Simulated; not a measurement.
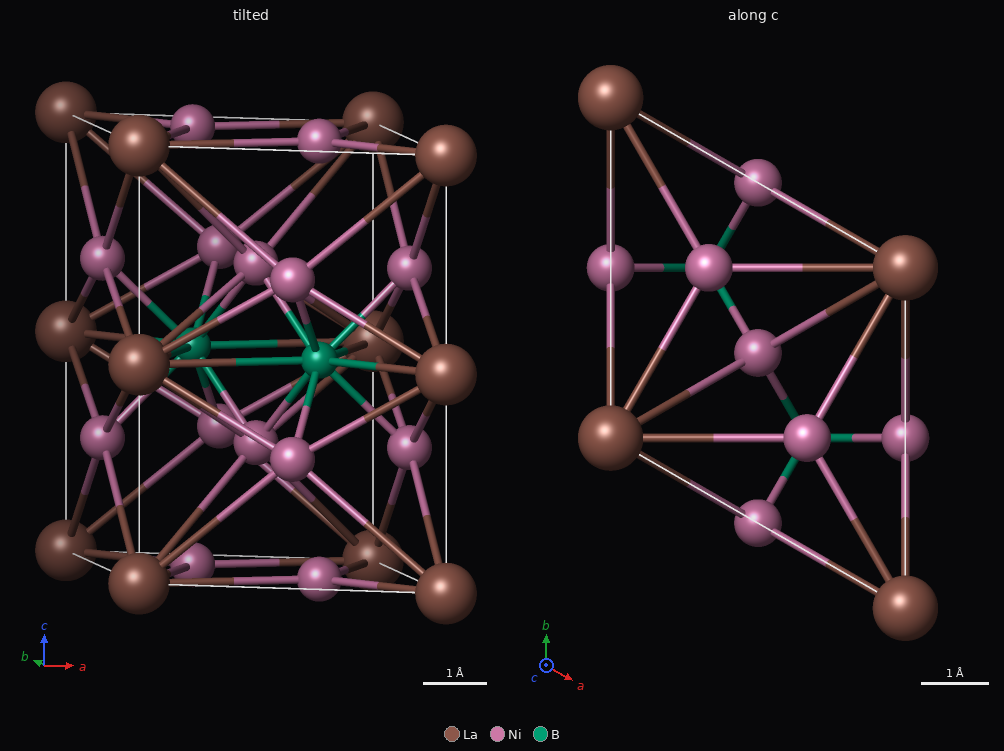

A ball-and-stick rendering, viewed slightly off an axis and along the c axis. The conventional unit cell is outlined; an atom on or near a face, edge or corner is repeated at each equivalent position.

LaNi4B, space group P6/mmm (No. 191), a = 5.107 Å, b = 5.107 Å, c = 7.015 Å, α = 90.00°, β = 90.00°, γ = 120.00°. Its origin is a structure as deposited in the Crystallography Open Database. Earlier steps of the study may have refined or changed the cell and positions. It was run through an electronic-structure code as a DFT input.

This one geometry was computed with an electronic-structure code (DFT, plane waves, PAW) at four levels of theory: LDA, PBE with spin-orbit coupling, PBEsol and r2SCAN.

Which level gives the highest pressure at this volume, and what does that say about its equilibrium volume?

Answer. Highest: PBE with spin-orbit coupling (0.0 GPa), which points to the largest equilibrium volume. Lowest, with the smallest volume: LDA (-11.5 GPa). Levels within 0.5 GPa of each other can't be told apart.

How does the band gap change with the level of theory?

Answer. All levels give a metal.

Collect the results in a table.

Answer.
| level | cutoff (eV) | k-mesh of the run's cell | gap (eV) | pressure (GPa) | absolute moment (μB/atom) |
| --- | --- | --- | --- | --- | --- |
| LDA | 420 | 6×6×4 | metal | -11.5 | 0.00 |
| PBE with spin-orbit coupling | 420 | 6×6×4 | metal | 0.0 | 0.00 |
| PBEsol | 420 | 6×6×4 | metal | -6.7 | 0.00 |
| r2SCAN | 500 | 6×6×4 | metal | -3.8 | 0.00 |

Gaps are taken on the k-mesh or band path of each run.

Wall-clock times with 12 atoms in the input: LDA single point, 12 s; PBEsol single point, 17 s; r2SCAN single point, 47 s; PBE single point with spin-orbit coupling, 2.5 min. They ran on 4 threads of Intel Xeon 6975P-C (Granite Rapids). Launch command: `dft run input.yaml --threads 4 --pin off --max-ram 8192MiB --backend cpu --events-out ev --progress --plain --runs-dir out`. Each time covers all that its run computed. The hosts were shared with other jobs. The program was a development build.
